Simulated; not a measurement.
Structure data:

```
C
1.0
     2.46550    0.00000    0.00000
    -1.23275    2.13416    0.00000
     0.00000    0.00000   26.00000
C
2
Direct
  0.08331 0.16662 0.50000
  0.41669 0.83338 0.50000
```

**Summarise the structure in words.**

The element is carbon. The cell holds two atoms. The coordination shell of C holds three C in a trigonal planar arrangement at 1.42 Å. The contacts within bonding distance build C layers parallel to (001).

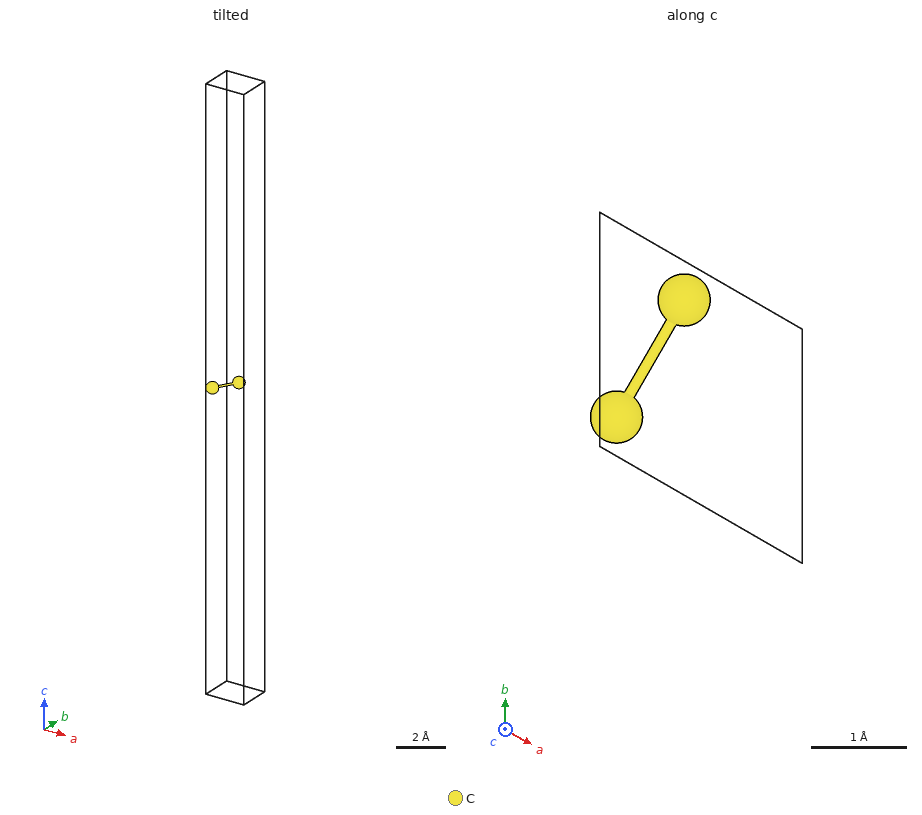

The image is a ball-and-stick drawing of a crystal, viewed slightly off an axis and along the c axis. The box is the simulation cell; atoms on or close to its faces, edges and corners are drawn wherever they repeat.

The structure was taken from a structure based on an entry of the Materials Project, from which a slab or single sheet was cut. Earlier steps of the study may have refined or changed the cell and positions. A calculation with the program used it as input.

Cost: the PBE+D3(BJ) single point behind this (2 atoms in its input) took 1.3 s on one thread (processor not recorded). Command: `dft run input.yaml --threads 1 --pin off --max-ram 3072MiB --backend cpu --events-out ev --progress --plain --runs-dir out`. The program was a development build.
